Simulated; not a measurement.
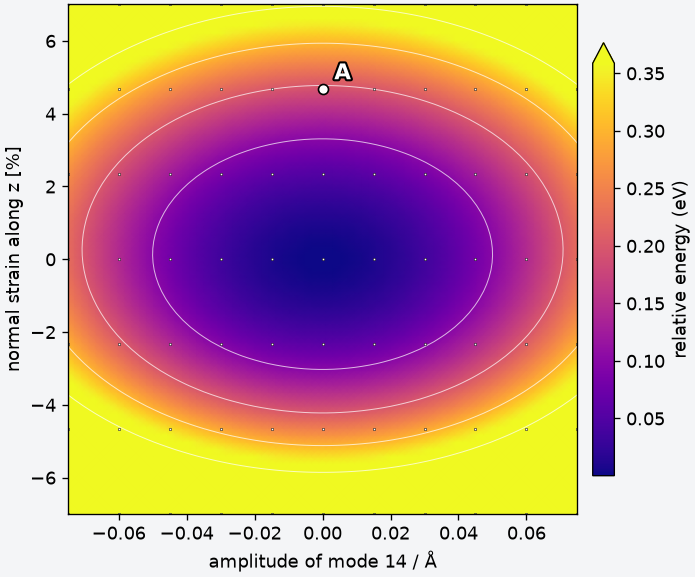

SnO₂ (Pnnm, No. 58; 6 atoms in the cell). 
- The energy is mapped over a normal mode and a strain (zone-centre modes of the 6-atom cell of this scan) (x along [1 0 0], y along [0 1 0], z along [0 0 1] of the conventional cell).
- Coordinates scanned: (1) amplitude of mode 14 (558 cm⁻¹), largest displacement in the unstrained cell; (2) normal strain along z.
- Nothing is relaxed (the pattern is fixed in fractional coordinates).
- The grid has 11 × 7 points; 42 points were computed and 35 follow by symmetry.
- Points are written as (first, second).
- All energies are given in eV per cell relative to the lowest grid point.
- Computed with DFT LDA, scalar-relativistic, plane waves, PAW. Settings: cutoff 520 eV, k-mesh 6×6×8 in the order of the run's cell vectors, gaussian smearing 0.05 eV, no spin polarisation.

Drawn: a smooth colour map with a few white contour lines, dots at the grid points, one colour for all values above the top of the scale, the point A. Between grid points the surface is interpolated.

Q: Is A at rest? If not, where is it pushed?

A: A, at (0.000 Å, 4.67 %), is not a stationary point. The computed force is nearly zero along the first coordinate and 0.077 eV for each 1 % towards smaller values of normal strain along z.

PAW datasets: the set soft_1.

Cost: the run behind this (6 atoms in its input) took 8 min of wall time on 2 threads of Intel Xeon Platinum 8375C (Ice Lake). Command: `dft run input.yaml --threads 2 --pin off --max-ram 4096MiB --backend cpu --events-out ev --progress --plain --runs-dir out`. The host was shared, so the time is rough. The program was a development build.
